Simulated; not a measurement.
# A series of single points on WN2

System: WN2 (3 atoms in the cell).
Method: DFT LDA, scalar-relativistic, plane waves, PAW, no spin polarisation.

The 7 runs differ only in the geometry, by a strain of the cell at fixed fractional positions. Against run 4, the strain is εzz = η. The structure derives from a Materials Project entry.

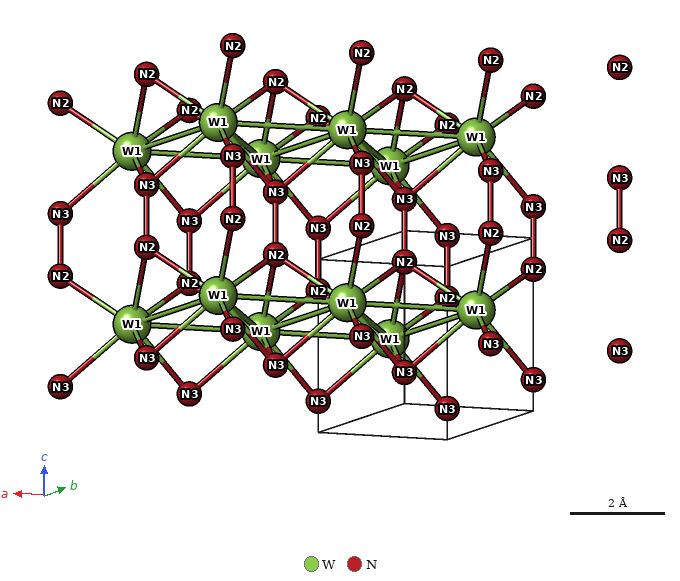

Figure 1. The structure of run 4 (ball-and-stick view of the cell of the calculation, repeated 3 × 2 × 2, seen at an oblique angle; atoms are numbered from 1 in the order of the input).

### Input of run 4
```yaml
crystal:
  lattice:
    - [2.8107, 0.0, 0.0]
    - [-1.40535, 2.4341376024, 0.0]
    - [0.0, 0.0, 3.8673450372]
  atoms:
    - { symbol: W, position: [0.6666666667, 0.3333333333, 0.5] }
    - { symbol: "N", position: [0.0, 0.0, 0.8195164678] }
    - { symbol: "N", position: [0.0, 0.0, 0.1804835322] }
basis:
  ecutwfc: 520.0
kpoints:
  mp_grid: { grid: [12, 12, 8] }
hamiltonian:
  xc: lda
  pseudopotentials: { kind: paw }
scf:
  occupations: { method: gaussian, width: 0.05 }
output:
  forces: true
  stress: true
  eigenvalues: true
```

Command:
```bash
dft run input.yaml --threads 1 --pin off --max-ram 2048MiB --backend cpu --events-out ev --progress --plain --runs-dir out
```

Run 6 differs from it as follows:
```diff
-    - [0.0, 0.0, 3.8673450372]
+    - [0.0, 0.0, 4.0736]
```

### Results, with one run withheld

```tsv
run	strain parameter η (%)	free energy per atom, from the lowest run given (meV)	pressure (GPa)	gap on the mesh (eV)
1	−7.9989	298.05	79.24	0.74
2	−5.3330	136.90	55.99	1.07
3	−2.6671	40.62	36.16	1.33
4	0.0000	0.00	19.30	1.21
5	2.6673	7.04	5.04	0.89
6	5.3332	?	?	?
7	7.9992	136.43	−16.91	0.31
```

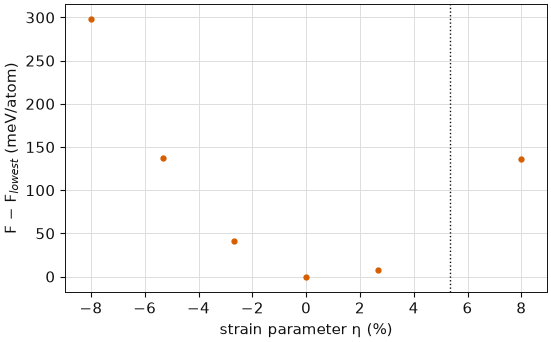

Figure 2. Free energy per atom of the runs given; the dotted line marks run 6.

What should run 6 give?

A cubic polynomial in the coordinate, fitted to the 6 runs given, misses them by at most 0.36 meV per atom. With x = η + 0.8888, it reads F = 7.5279 − 11.928 x + 3.5807 x² − 0.068339 x³ (meV per atom). At run 6 it gives 55.47 meV per atom, and the run itself gives 54.61. The fit has its minimum at η = 0.8648 %. So low a polynomial doesn't follow these energies more closely. The gap on the mesh lies between 0.31 eV (run 7) and 1.33 eV (run 3); run 6 has 0.58 eV. These are gaps of this functional on this mesh, which can miss the band edges; they aren't the measured gap.

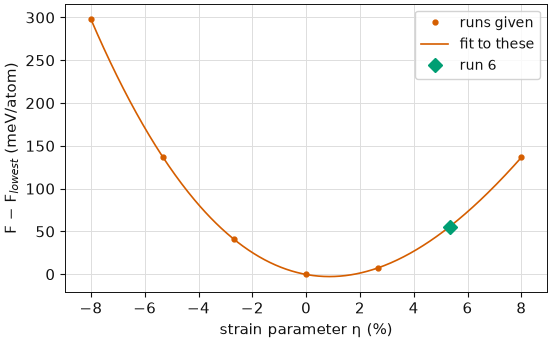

Figure 3. The fit and the withheld run.

### Output, shortened to warnings, some set-up lines, iterations and results (run 6)
```
Basis set: ecut = 520 eV, 747 PW (Γ)
Symmetry: 12 space group operations
k-points: 95 of 1152 (time reversal used)
Initial density: superposition of atomic densities (neutral atoms: chi_scale 0, normalization atom), corrected by the library's trained network
[...]
SCF iter   1: F=—  HF=-10878.994037 eV  |F-HF|=—  |Δ(HF+E_count)|=         —  Δρ=2.43e-2  dr2=2.04e-1  ethr=1.77e-3  ⟨swp⟩=6.0  Hψ=8215  notcnv=0
SCF iter   2: F=—  HF=-10878.960569 eV  |F-HF|=—  |Δ(HF+E_count)|=   3.35e-2  Δρ=8.93e-3  dr2=2.63e-2  ethr=8.48e-4  ⟨swp⟩=2.0  Hψ=2483  notcnv=0
SCF iter   3: F=—  HF=-10878.955679 eV  |F-HF|=—  |Δ(HF+E_count)|=   4.89e-3  Δρ=1.21e-3  dr2=2.60e-4  ethr=1.10e-4  ⟨swp⟩=2.2  Hψ=2117  notcnv=0
SCF iter   4: F=—  HF=-10878.955591 eV  |F-HF|=—  |Δ(HF+E_count)|=   8.82e-5  Δρ=2.18e-4  dr2=1.01e-5  ethr=1.08e-6  ⟨swp⟩=2.1  Hψ=2177  notcnv=0
SCF iter   5: F=—  HF=-10878.955590 eV  |F-HF|=—  |Δ(HF+E_count)|=   1.59e-6  Δρ=5.52e-5  dr2=2.71e-7  ethr=4.23e-8  ⟨swp⟩=2.0  Hψ=2295  notcnv=0
SCF iter   6: F=-10878.955590 eV  HF=-10878.955590 eV  |F-HF|=8.70e-9  |Δ(HF+E_count)|=   2.55e-8  Δρ=8.72e-6  dr2=1.24e-8  ethr=4.17e-10  ⟨swp⟩=6.1  Hψ=7396  notcnv=0
SCF 1 converged in 6 iterations: F = -10878.955590 eV  dr2 = 1.24e-8
SCF converged after 6 iterations
Free energy (F): -10878.955590 eV
Harris-Foulkes:  -10878.955590 eV  (|F-HF|=8.70e-9)
Internal energy: -10878.955590 eV  (E = F + TS)
E sigma→0 (E₀):  -10878.955590 eV
Fermi energy:    18.190519 eV
--- Per-component energies (eV) ---
  E_band       = -80.805063
  E_kinetic    = 715.226522
  E_local      = -1051.286250  (includes V_loc(G=0)·N_el)
  E_nonlocal   = 98.616018
  E_hartree    = 359.139190
  E_xc         = -384.528162
  E_vxc        = -391.553406  (∫ρ·V_xc dr)
  E_paw        = -8545.551546  (= ΣΔE_a)
  E_vpaw       = -170.089120  (= ΣTr[D̂ρ^β])
  E_aug_tail   = -0.000008  (compensation charges beyond the density's cutoff)
  E_ewald      = -2071.014594
  E_core_change = 0.443241  (= ΣΔE_core)
  E_smearing   = -0.000000  (= −TS)
  E_closure    = -0.000000  (closes the sum)
  Σ components = -10878.955590   (vs F -10878.955590, Δ=0.00e0)
--- Forces (eV/Å), atoms counted from 1 ---
  atom   1  W      0.00000000     0.00000000     0.00000000
  atom   2  N      0.00000000    -0.00000000     0.82723110
  atom   3  N      0.00000000    -0.00000000    -0.82723110
  max |Σ_I F_I| component: 7.40e-17 eV/Å
--- Stress (GPa, compression-positive) ---
       11.972810       0.000000       0.000000
        0.000000      11.972810       0.000000
        0.000000       0.000000     -44.752583
  P = ⅓ Tr σ = -6.9357 GPa (-69.357 kbar)
```

Notes: Spin–orbit coupling is left out, which matters for W.

Run times: 7 timed runs behind this (LDA single point; inputs of 3 atoms) took 8.1 to 9.2 s of wall time each (median 8.8 s), on one thread of Arm Neoverse N1. The hosts were shared, and the program was a development build.
